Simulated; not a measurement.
Input

```
crystal:
  lattice:
    - [3.2884131033, 0.0774421286, 0.0]
    - [0.8211886364, 34.87000579, 0.0]
    - [0.0, 0.0, 4.5873403583]
  atoms:
    - { symbol: P, position: [0.0149988747, 0.9700104875, 0.5897542094] }
    - { symbol: P, position: [-0.0149988747, 0.0299895125, 0.4102457906] }
    - { symbol: P, position: [0.4850011253, 0.0299895125, 0.0897542094] }
    - { symbol: P, position: [0.5149988747, 0.9700104875, 0.9102457906] }
kpoints:
  mp_grid: { grid: [6, 1, 4] }
  band_path:
    path:
      - [0.0, 0.0, 0.0]
      - [0.5, 0.0, 0.0]
      - [0.5, 0.5, 0.0]
      - [0.0, 0.5, 0.0]
      - [0.0, 0.0, 0.5]
      - [0.5, 0.0, 0.5]
      - [0.5, 0.5, 0.5]
      - [0.0, 0.5, 0.5]
      - [-0.049479, 0.0, 0.0]
    npoints: 1
hamiltonian:
  xc: hse06
scf:
  occupations: { method: fixed }
  n_extra_bands: 5
output:
  forces: true
  stress: true
  eigenvalues: true
  write_density: true
  write_potential: true
  elf: true
  volumetric_format: npy
```

Command:

```sh
dft run input.yaml --threads 4 --pin off --max-ram 4608MiB --backend cpu --events-out ev --progress --plain --runs-dir out
```

Below, planes, directions and counts refer to the conventional cell (a = 3.29 Å, b = 69.68 Å, c = 4.59 Å, α = 90.00°, β = 90.00°, γ = 90.00°).

Space group Cmce (the run itself found P21/c); a cell that goes back to a database of computed crystals (as listed there, or changed since), not necessarily the ambient phase; started from the database structure prototype, which need not be the ambient phase; changed on purpose from its base cell (shear xy strain +4.7%).

Method: DFT, HSE06, plane waves, PAW.

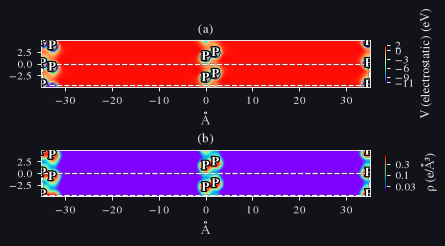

P. (a) electrostatic potential (local pseudopotential plus Hartree) felt by an electron; (b) valence charge density (pseudo) on the (100) plane of the conventional cell. Grey discs cover the atomic cores in the potential map.

Q: Describe what can be read from this map.

A: The plane passes through P nuclei.
P–P (2.25 Å): ρ at the midpoint is about 0.75 e/Å³.
The density dies away to nearly zero in the voids.
Outside the cores the potential energy rises away from the atoms and is highest about 2.3 Å from the nearest atoms; its zero is arbitrary.

Q: Metal or insulator at this level of theory?

A: It is gapped, with a Kohn–Sham gap of 1.6 eV at the computed k-points (the band edges may lie off the mesh, which would make the gap smaller).

Cost: the HSE06 single point behind this (4 atoms in its input) needed 2.3 min of wall time on 4 threads of Intel Xeon 6975P-C (Granite Rapids), with a peak memory of 2 GiB. The host was shared with other jobs. The program was a development build.
